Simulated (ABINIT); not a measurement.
System: TaC, space group Fm-3m (No. 225).

The given structure:
```xyz
2
Lattice="0.0000 2.2230 2.2230 2.2230 0.0000 2.2230 2.2230 2.2230 0.0000" Properties=species:S:1:pos:R:3 pbc="T T T"
Ta    0.0000    0.0000    0.0000
C     2.2230    2.2230    2.2230
```

Computed with ABINIT 10.8.3: plane-wave DFT, no spin polarisation; energies at scaled volumes of the given cell, shape and fractions fixed, counted from the fit's minimum, third-order Birch-Murnaghan fit. Level: RPBE with D4.

- k mesh: 10×10×10
- occupations: Fermi–Dirac
- smearing width: 0.05 eV
- potentials: JTH PAW PBE v2.0
- wave cutoff: 544.2 eV
- program settings: ecut fine grid 1088.46 eV

What does the calculation give for the energy against volume? The volume takes the values 10.33, 10.55, 10.77, 10.99, 11.21, 11.42, 11.64 Å³/atom.

A third-order Birch–Murnaghan fit gives V0 = 11.05 Å³/atom, B0 = 329 GPa and B′ = 4.6. The energy is 55.68 meV/atom at volume 10.33 Å³/atom and 29.55 meV/atom at 11.64 Å³/atom; the lowest computed point is at volume 10.99 Å³/atom (0.56 meV/atom), and no other minimum shows.

```json
{"volume (Å³/atom)": "10.33", "energy (meV/atom)": "55.68"}
{"volume (Å³/atom)": "10.55", "energy (meV/atom)": "25.95"}
{"volume (Å³/atom)": "10.77", "energy (meV/atom)": "8.02"}
{"volume (Å³/atom)": "10.99", "energy (meV/atom)": "0.56"}
{"volume (Å³/atom)": "11.21", "energy (meV/atom)": "2.06"}
{"volume (Å³/atom)": "11.42", "energy (meV/atom)": "12.01"}
{"volume (Å³/atom)": "11.64", "energy (meV/atom)": "29.55"}
```

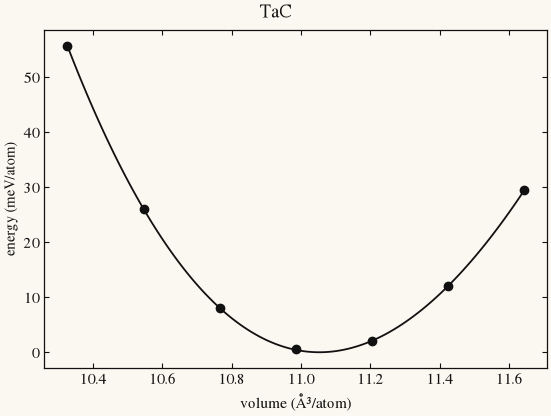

Note: pressures at fixed basis lie under the slope of the energies.

The RPBE+D4 equation of state behind this (2 atoms in its input) needed 2.4 min on one thread of Arm Neoverse V1. The host was shared, so the time is rough.
